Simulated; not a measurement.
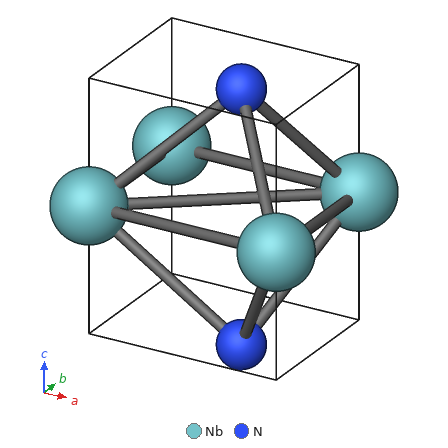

System: NbN, space group P-6m2 (No. 187). The picture shows the conventional cell.

Structure:
```yaml
crystal:
  lattice:
    - [2.94000, 0.00000, 0.00000]
    - [-1.47000, 2.54611, 0.00000]
    - [0.00000, 0.00000, 2.79000]
  atoms:
    - { symbol: Nb, position: [0.00000, 0.00000, 0.50000] }
    - { symbol: N, position: [0.66667, 0.33333, 0.00000] }
```

Computed with an electronic-structure code: periodic Kohn-Sham DFT of a crystal at fixed atoms, scaled to the stated factor times the given cell; pressure positive in compression, energy less spherical unpolarised free atoms. Level: PBE.

method all-electron LAPW; relativity scalar; k mesh 16×16×15; occupations Fermi–Dirac; smearing width 0.05 eV; basis error target 0.25 (meV/atom); nucleus Gaussian.

V(given) is 10.44 Å³/atom.

Describe the result: the energy less free atoms and pressure against V/V(given). The V/V(given) takes the values 0.941, 0.980, 1.000, 1.020, 1.060.

The energy less free atoms falls from −10.2687 eV/atom at V/V(given) 0.941 to −10.4115 eV/atom at 1.060. The pressure falls from 44.0 GPa at V/V(given) 0.941 to −2.6 GPa at 1.060, and changes sign near 1.052. The volume at zero pressure from a fit of the pressures is 11 Å³/atom. The bulk modulus from that fit is 309 GPa.

```tsv
V/V(given)	energy less free atoms (eV/atom)	pressure (GPa)
0.941	-10.2687	44.0
0.980	-10.3571	25.4
1.000	-10.3848	17.3
1.020	-10.4025	10.0
1.060	-10.4115	-2.6
```

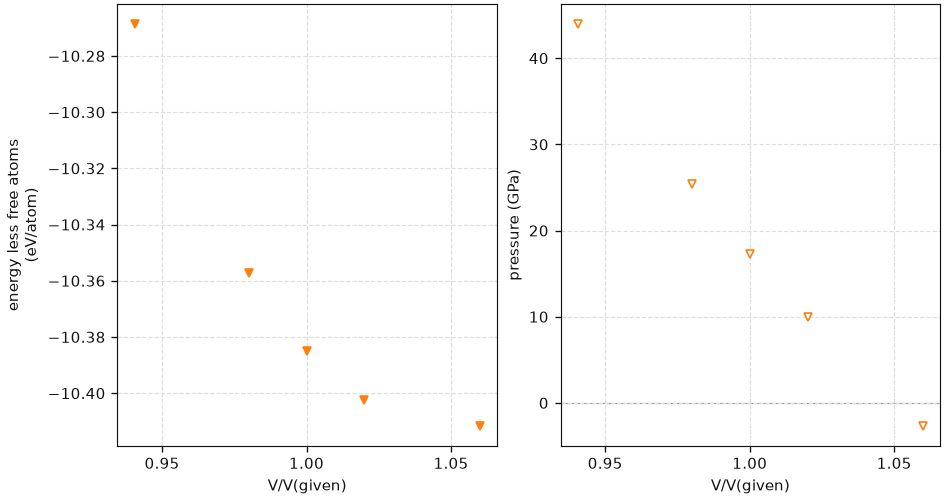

Limits of the calculation: the atomic fractions, and in a volume scan the shape, are frozen while scaling, which makes layered, chain and framework solids too stiff.

Run times: 5 timed runs behind this (inputs of 2 atoms) needed 75 to 85 s of wall time each (median 81 s), on one thread (processor not recorded). The program was a development build.
